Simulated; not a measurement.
## Geometry relaxation, with input and output: TiAl (part 2 of 2)

Continued. System: TiAl (slab, 6 atoms in the cell). Method: DFT PBE, scalar-relativistic, plane waves, PAW, no spin polarisation; cutoff 420 eV, 10×6×1 k-mesh, Gaussian smearing of 0.1 eV. The structure derives from an entry of the Crystallography Open Database. The input holds or restrains some coordinates.

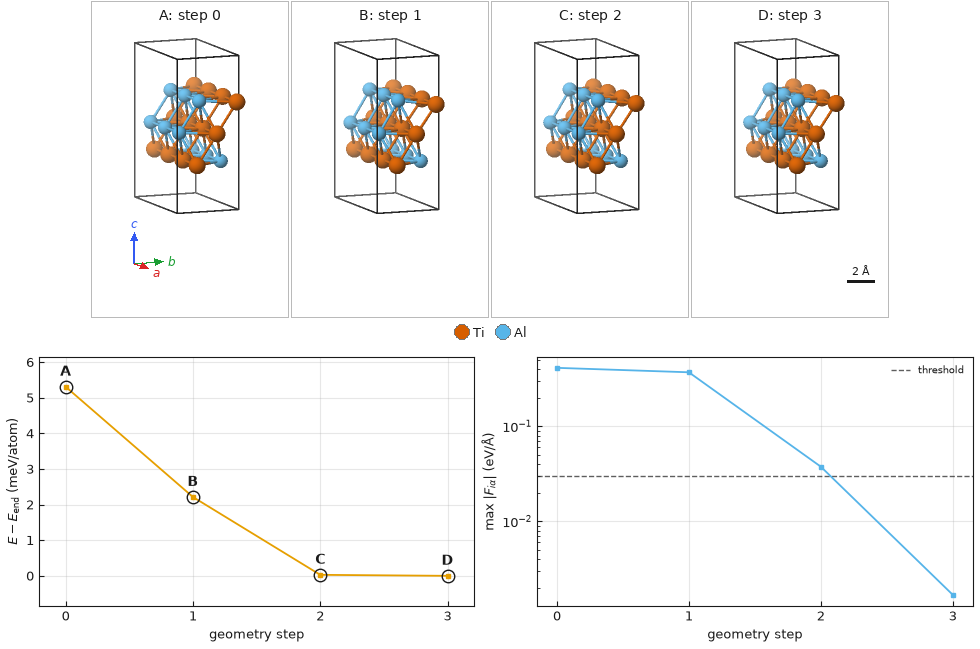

**Figure 1.** Frames of the restrained relaxation (ball-and-stick view of the 3 × 1 repeat of the cell, with the vacuum cut short, seen slightly off an axis) above the curves, on which the letters mark them (the first geometry is step 0 here and step 1 in the log).

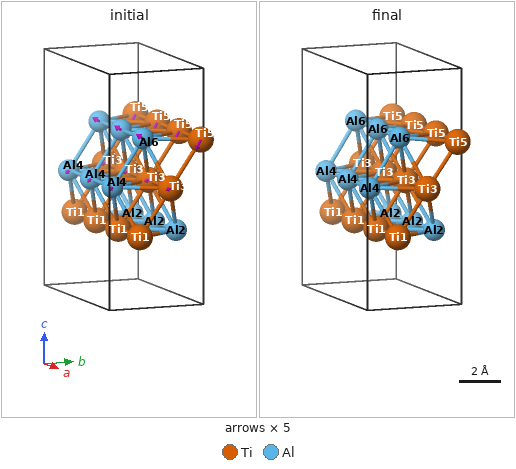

**Figure 2.** Before (left) and after (right) the restrained relaxation, at one scale (ball-and-stick view of the 3 × 1 repeat of the cell, with the vacuum cut short, seen slightly off an axis). The pink arrows give the displacements, magnified 5 times. The energy falls by 5.3 meV per atom in 3 geometry steps. The largest force component left free by the constraints goes from 0.41 to 0.0017 eV/Å. Ti5 moves most: 0.13 Å. By element the largest moves are Ti 0.13 Å, Al 0.09 Å. The cell doesn't change. Among the contacts that change: Ti3–Ti5 2.822 → 2.738 Å, Ti3–Al6 2.853 → 2.910 Å, Al4–Ti5 2.853 → 2.799 Å, Al2–Al4 2.822 → 2.771 Å. (Atoms are counted from 1 in the order of the input.)

```
SCF converged after 6 iterations
Free energy (F): -9110.971581 eV
Harris-Foulkes:  -9110.971581 eV  (|F-HF|=2.06e-8)
Internal energy: -9110.935479 eV  (E = F + TS)
E sigma→0 (E₀):  -9110.953530 eV
Entropy (-TS):   -0.036102 eV (-6.017 meV/atom)
Fermi energy:    1.562178 eV
Dipole field:    D = -0.005330 V/Å  (p = -0.007683 e·Å, saw-weighted, corrected)
Work function:   Φ+ = 4.2817 eV   Φ− = 4.1823 eV
Levels:          The Fermi level and band energies are counted from a zero that moves with the ramp; work functions are not
--- Per-component energies (eV) ---
  E_band       = -915.822243
  E_kinetic    = 882.309965
  E_local      = -20163.140454  (includes V_loc(G=0)·N_el)
  E_nonlocal   = 58.872215
  E_hartree    = 9640.277475
  E_xc         = -408.651048
  E_vxc        = -448.630657  (∫ρ·V_xc dr)
  E_paw        = -4546.491240  (= ΣΔE_a)
  E_vpaw       = -525.772252  (= ΣTr[D̂ρ^β])
  E_aug_tail   = 0.000373  (compensation charges beyond the density's cutoff)
  E_efield     = 0.000020  (sawtooth field / dipole correction)
  E_vefield    = -0.007761  (∫n·V_field dr)
  E_ewald      = 5425.887214
  E_smearing   = -0.036102  (= −TS)
  E_closure    = 0.000000  (closes the sum)
  Σ components = -9110.971581   (vs F -9110.971581, Δ=0.00e0)
--- Forces (eV/Å), atoms counted from 1 ---
  atom   1  Ti     0.00000000    -0.00496892     0.30364244
  atom   2  Al    -0.00000000     0.00427261    -0.30265529
  atom   3  Ti    -0.00000000    -0.00079332     0.00148546
  atom   4  Al     0.00000000     0.00080755    -0.00053777
  atom   5  Ti    -0.00000000     0.00169086    -0.00158907
  atom   6  Al    -0.00000000    -0.00101545    -0.00029342
  max |Σ_I F_I| component: 5.24e-5 eV/Å
--- Band table (eV; the first three rows and the last of 24) ---
  k-point 0: bands = ["-55.3303", "-55.2573", "-54.9121", "-31.7730", "-31.6894", "-31.6146", "-31.5340", "-31.3196", "-31.2121", "-31.1630", "-31.0726", "-30.8889", "-6.8821", "-5.3538", "-3.7420", "-0.7692", "-0.6577", "-0.3149", "-0.1401", "0.7347", "0.9080", "1.2075", "1.3585", "1.5151", "1.7355", "2.7921", "3.0183", "3.4181", "3.4869"]
  k-point 1: bands = ["-55.3303", "-55.2573", "-54.9121", "-31.7732", "-31.6895", "-31.6152", "-31.5345", "-31.3195", "-31.2121", "-31.1630", "-31.0726", "-30.8889", "-6.7197", "-5.2318", "-3.7156", "-1.7251", "-1.0431", "0.0078", "0.1721", "0.7121", "0.8201", "1.0621", "1.2685", "1.6538", "1.8915", "2.6867", "3.0614", "3.4081", "3.5895"]
  k-point 2: bands = ["-55.3303", "-55.2573", "-54.9121", "-31.7737", "-31.6897", "-31.6164", "-31.5353", "-31.3193", "-31.2121", "-31.1630", "-31.0725", "-30.8889", "-6.2767", "-5.0305", "-3.7900", "-2.4405", "-1.7054", "-0.5132", "0.1995", "0.6838", "0.9281", "1.0565", "1.3128", "1.8705", "2.1879", "2.5857", "3.1618", "3.3878", "3.5005"]
  k-point 23: bands = ["-55.2740", "-55.2007", "-54.8546", "-31.7196", "-31.6684", "-31.6350", "-31.6207", "-31.5594", "-31.4798", "-31.3526", "-31.2619", "-31.0242", "-2.9355", "-1.8571", "-1.4472", "-1.3693", "-0.7578", "0.0728", "0.4912", "0.9770", "1.0401", "1.5237", "1.6990", "1.8782", "2.1164", "2.1874", "2.3424", "2.5342", "3.0775"]
--- Relaxed structure (4 steps of the walk, 4 accepted, 0 SCFs on fresh bases) ---
  F+E_penalty+E_count = -9110.97158110 eV   max|allowed force component| = 1.691e-3 eV/Å
  atoms:
    - { symbol: Ti, position: [0.0, 0.32395585210000005, 0.3755212791000001] }
    - { symbol: Al, position: [0.5, 0.8239558521, 0.3755212791000001] }
    - { symbol: Ti, position: [-5.770373982545645e-19, 0.6377058009458241, 0.49921313302282333] }
    - { symbol: Al, position: [0.5, 0.14021780701636066, 0.49809666954914283] }
    - { symbol: Ti, position: [-4.330348799569118e-18, 0.9595688062348521, 0.6185737163364406] }
    - { symbol: Al, position: [0.5, 0.4566105094528192, 0.6269765424233503] }
```

**Trajectory as extended XYZ (Å, eV, eV/Å), 4 frames, from step=1 to step=4**
```
6
Lattice="2.8221 0.0000 0.0000 0.0000 4.9582 0.0000 0.0000 0.0000 18.6408" Properties=species:S:1:pos:R:3:forces:R:3 step=1 energy=-9110.93973
Ti    0.0000    1.6063    7.0000    0.0000   0.0074   0.4131
Al    1.4110    4.0854    7.0000    0.0000   0.0718  -0.2412
Ti    0.0000    3.2125    9.3204    0.0000   0.0000   0.0000
Al    1.4110    0.7334    9.3204    0.0000   0.0000   0.0000
Ti    0.0000    4.8188   11.6408    0.0000  -0.0073  -0.4132
Al    1.4110    2.3396   11.6408    0.0000  -0.0718   0.2411
6
Lattice="2.8221 0.0000 0.0000 0.0000 4.9582 0.0000 0.0000 0.0000 18.6408" Properties=species:S:1:pos:R:3:forces:R:3 step=2 energy=-9110.95830
Ti    0.0000    1.6063    7.0000    0.0000   0.0244   0.2524
Al    1.4110    4.0854    7.0000    0.0000   0.0261  -0.3407
Ti    0.0000    3.1681    9.3004    0.0000  -0.0145  -0.1134
Al    1.4110    0.7165    9.2739    0.0000  -0.0666  -0.1206
Ti    0.0000    4.7592   11.4561    0.0000   0.0456   0.3710
Al    1.4110    2.2658   11.6880    0.0000  -0.0148  -0.0495
6
Lattice="2.8221 0.0000 0.0000 0.0000 4.9582 0.0000 0.0000 0.0000 18.6408" Properties=species:S:1:pos:R:3:forces:R:3 step=3 energy=-9110.97141
Ti    0.0000    1.6063    7.0000    0.0000  -0.0003   0.3065
Al    1.4110    4.0854    7.0000    0.0000   0.0077  -0.3021
Ti    0.0000    3.1645    9.3069    0.0000  -0.0148  -0.0243
Al    1.4110    0.6979    9.2855    0.0000  -0.0020  -0.0192
Ti    0.0000    4.7564   11.5241    0.0000   0.0098   0.0377
Al    1.4110    2.2628   11.6862    0.0000  -0.0004   0.0018
6
Lattice="2.8221 0.0000 0.0000 0.0000 4.9582 0.0000 0.0000 0.0000 18.6408" Properties=species:S:1:pos:R:3:forces:R:3 step=4 energy=-9110.97158
Ti    0.0000    1.6063    7.0000    0.0000  -0.0050   0.3036
Al    1.4110    4.0854    7.0000    0.0000   0.0043  -0.3027
Ti    0.0000    3.1619    9.3057    0.0000  -0.0008   0.0015
Al    1.4110    0.6952    9.2849    0.0000   0.0008  -0.0005
Ti    0.0000    4.7578   11.5307    0.0000   0.0017  -0.0016
Al    1.4110    2.2640   11.6873    0.0000  -0.0010  -0.0003
```

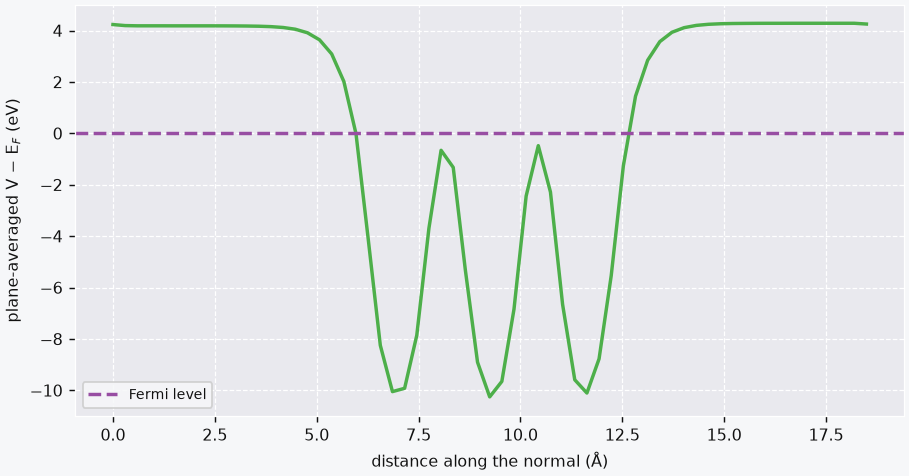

**Figure 3.** Plane average of the electrostatic potential energy of an electron across the cell, from the Fermi level. The vacuum level lies 4.28 eV above the Fermi level on the upper side and 4.18 eV on the lower.

This output came from the following input.

**Input file**
```yaml
crystal:
  lattice:
    - [2.8220914092, 0.0, 0.0]
    - [0.0, 4.9582470464, 0.0]
    - [0.0, 0.0, 18.6407545721]
  atoms:
    - { symbol: Ti, position: [0.0, 0.3239558521, 0.3755212791] }
    - { symbol: Al, position: [0.5, 0.8239558521, 0.3755212791] }
    - { symbol: Ti, position: [0.0, 0.6479117043, 0.5] }
    - { symbol: Al, position: [0.5, 0.1479117043, 0.5] }
    - { symbol: Ti, position: [0.0, 0.9718675564, 0.6244787209] }
    - { symbol: Al, position: [0.5, 0.4718675564, 0.6244787209] }
basis:
  ecutwfc: 420
kpoints:
  mp_grid: { grid: [10, 6, 1] }
hamiltonian:
  xc: pbe
scf:
  occupations: { method: gaussian, width: 0.1 }
output:
  forces: true
  eigenvalues: true
relax:
  adjacent_minimum: "off"
  f_tol: 0.03
  max_steps: 50
  constraints: [{ sites: [0, 1] }]
efield:
  axis: 3
  dipole_correction: true
  ramp_width: 0.04
```

Launched with:
```bash
dft run input.yaml --threads 4 --pin off --max-ram 12288MiB --backend cpu --events-out ev --progress --plain --runs-dir out
```

**Summary**

```json
{"quantity": "outcome", "value": "converged under the restraints of the input"}
{"quantity": "electrons treated", "value": "45"}
{"quantity": "free energy", "value": "−9110.9716 eV"}
{"quantity": "work function, top face", "value": "4.28 eV"}
{"quantity": "work function, bottom face", "value": "4.18 eV"}
{"quantity": "Fermi energy", "value": "1.562 eV"}
{"quantity": "gap on the k-point mesh", "value": "none (metallic)"}
{"quantity": "final volume", "value": "260.83 Å³"}
{"quantity": "work function (upper face)", "value": "4.28 eV"}
{"quantity": "largest force (length of the vector) at the end, held atoms and coordinates included", "value": "0.304 eV/Å"}
{"quantity": "hardware", "value": "4 threads of Arm Neoverse V1, 24 GiB of memory available, shared host"}
{"quantity": "wall time", "value": "19 s (CPU time 73 s)"}
{"quantity": "peak memory", "value": "0.6 GiB"}
```
